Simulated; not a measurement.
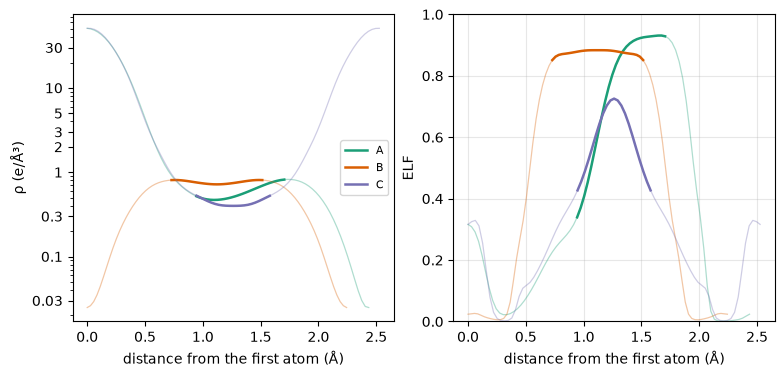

*GaP. Valence charge density (pseudo) and electron localisation function along straight lines between neighbouring atoms. Thin, pale parts lie inside the atomic spheres.*

Space group R-3m; a cell that goes back to a database of computed crystals (as listed there, or changed since), not necessarily the ambient phase; computed pressure about −3 GPa in this cell.

All numbers below come from Kohn-Sham DFT of a periodic cell, PBE, built-in PAW.

Core electrons are frozen (PAW), and the valence fields are smoothed inside the atomic spheres.

**Which curve belongs to which contact (Ga–Ga, Ga–P and P–P)? The first atom named is at distance zero.**

Curve A: Ga–P (2.43 Å): ρ at the midpoint is about 0.49 e/Å³; the ELF peaks at about 0.95 in the valence shell of P, 0.8 Å from its nucleus, and is about 0.75 at the midpoint. Curve B: P–P (2.24 Å): ρ at the midpoint is about 0.72 e/Å³; the ELF peaks at about 0.90 between the atoms; a covalent bond. Curve C: Ga–Ga (2.53 Å): ρ at the midpoint is about 0.4 e/Å³; the ELF peaks at about 0.75 between the atoms.

The PBE single point behind this (4 atoms in its input) took 3 s (wall time) on 2 threads of AMD EPYC 9R14 (Zen 4), with a peak memory of 0.46 GiB. Command: `dft run input.yaml --threads 2 --pin off --max-ram 5120MiB --backend cpu --events-out ev --progress --plain --runs-dir out`. The host was shared, and the program was a development build.
